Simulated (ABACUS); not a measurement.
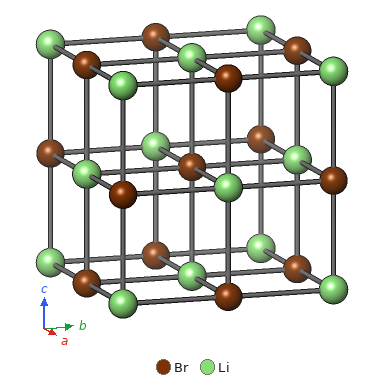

System: LiBr, space group Fm-3m (No. 225). The picture shows the conventional cell.

The given structure:
```xyz
2
Lattice="0.0000 2.7506 2.7506 2.7506 0.0000 2.7506 2.7506 2.7506 0.0000" Properties=species:S:1:pos:R:3 pbc="T T T"
Br    2.7506    2.7506    2.7506
Li    0.0000    0.0000    0.0000
```

How it was computed, with ABACUS 3.10.1: DFT in plane waves or numerical atomic orbitals with pseudopotentials, no spin polarisation; energies at scaled volumes of the given cell, shape and fractions fixed, counted from the fit's minimum, third-order Birch-Murnaghan fit. Level: PBEsol.

```
         setting          value
          k mesh          6×6×6
     occupations    Fermi–Dirac
  smearing width        0.05 eV
      potentials  unnamed NC PBE
     wave cutoff        1034 eV
  density cutoff        4136 eV
program settings       basis pw
```

Describe the result: the energy and pressure against volume. The volume takes the values 19.56, 20.40, 21.23, 22.06 Å³/atom.

A third-order Birch–Murnaghan fit gives V0 = 19.83 Å³/atom, B0 = 28.8 GPa and B′ = 4.4. The energy rises from 0.34 meV/atom at volume 19.56 Å³/atom to 18.50 meV/atom at 22.06 Å³/atom. The pressure falls from 0.41 GPa at volume 19.56 Å³/atom to −2.42 GPa at 22.06 Å³/atom, and changes sign near 19.86 Å³/atom.

```json
{"volume (Å³/atom)": "19.56", "energy (meV/atom)": "0.34", "pressure (GPa)": "0.41"}
{"volume (Å³/atom)": "20.40", "energy (meV/atom)": "1.36", "pressure (GPa)": "-0.75"}
{"volume (Å³/atom)": "21.23", "energy (meV/atom)": "7.78", "pressure (GPa)": "-1.68"}
{"volume (Å³/atom)": "22.06", "energy (meV/atom)": "18.50", "pressure (GPa)": "-2.42"}
```

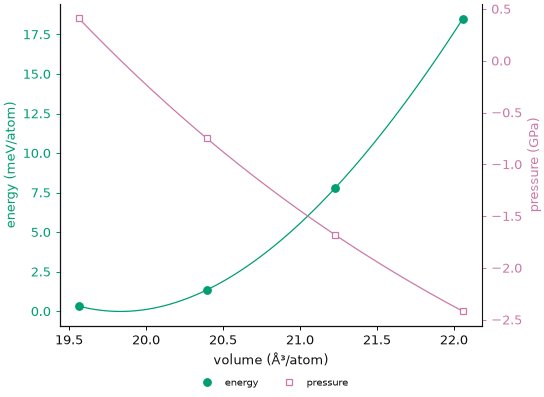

Cost: 4 of the runs behind this (PBEsol equation of state; inputs of 2 atoms) took 2.5 to 3.2 s of wall time each, on 4 MPI ranks of Intel Xeon Platinum 8488C (Sapphire Rapids). The hosts were shared with other jobs, which can slow a run.
